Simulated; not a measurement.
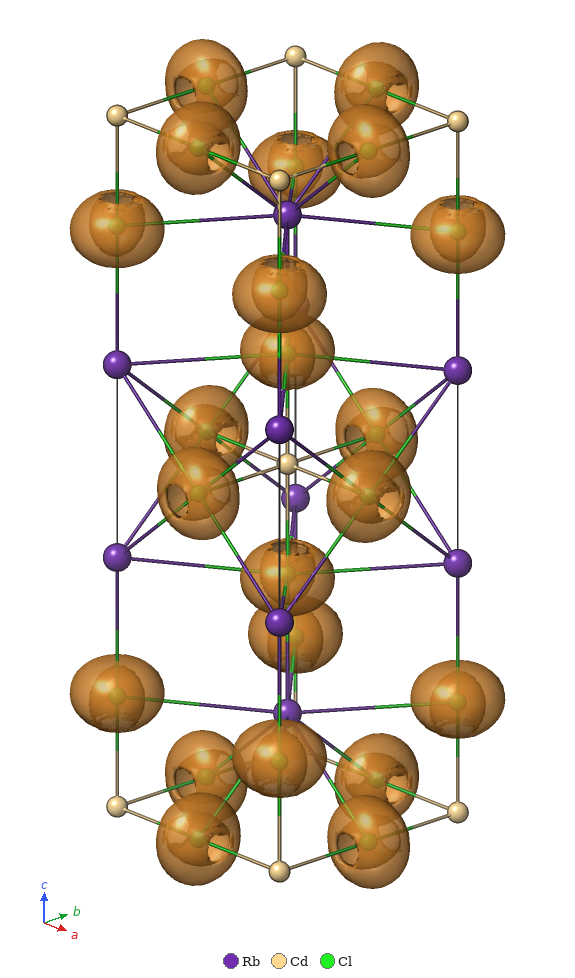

The picture shows: Rb2CdCl4. Isosurface of the electron localisation function at 0.85 (orange), seen at an oblique angle. Core shells and regions of very low density are left out. Sticks mark near contacts.

Space group I4/mmm; a structure from a database of computed crystals, not necessarily the ambient phase.

These are results of an electronic-structure code, DFT PBE, scalar-relativistic, plane waves, PAW, not measurements.

```yaml
crystal:
  lattice:
    - [5.31359, 0.00000, 0.00000]
    - [0.00000, 5.31359, 0.00000]
    - [0.00000, 0.00000, 16.35430]
  atoms:
    - { symbol: Rb, position: [0.00000, 0.00000, 0.36054] }
    - { symbol: Rb, position: [0.50000, 0.50000, 0.86054] }
    - { symbol: Rb, position: [0.50000, 0.50000, 0.13946] }
    - { symbol: Rb, position: [0.00000, 0.00000, 0.63946] }
    - { symbol: Cd, position: [0.00000, 0.00000, 0.00000] }
    - { symbol: Cd, position: [0.50000, 0.50000, 0.50000] }
    - { symbol: Cl, position: [0.50000, 0.00000, 0.00000] }
    - { symbol: Cl, position: [0.00000, 0.50000, 0.50000] }
    - { symbol: Cl, position: [0.00000, 0.50000, 0.00000] }
    - { symbol: Cl, position: [0.50000, 0.00000, 0.50000] }
    - { symbol: Cl, position: [0.00000, 0.00000, 0.15959] }
    - { symbol: Cl, position: [0.50000, 0.50000, 0.65959] }
    - { symbol: Cl, position: [0.50000, 0.50000, 0.34041] }
    - { symbol: Cl, position: [0.00000, 0.00000, 0.84041] }
```

Identify the bonds, lone pairs and shells in this picture.

The ELF exceeds this value in eight regions wrapped around Cl (the valence shell of each), counted in one cell of 14 atoms. Any copies at cell faces, edges or corners count once. Profiles from the grid: Cd–Cl (2.61 Å): the ELF peaks at about 0.85 in the valence shell of Cl, 0.8 Å from its nucleus, and drops to about 0.10 between the two atoms (no localised pair shows between them). Rb–Cl (3.29 Å): the ELF is about 0.05 at the midpoint; a closed-shell, largely ionic contact.

Does the calculation make it a metal, or give it a gap?

It is gapped, with a Kohn–Sham gap of 3.2 eV on the k-point mesh (the band edges may lie off the mesh, which would make the gap smaller).

The PBE cell relaxation behind this (7 atoms in its input) needed 33 s of wall time on 4 threads of Arm Neoverse V1, with a peak memory of 0.71 GiB. Launch command: `dft run input.yaml --threads 4 --pin off --max-ram 9216MiB --backend cpu --events-out ev --progress --plain --runs-dir out`. The host was shared, and the program was a development build.
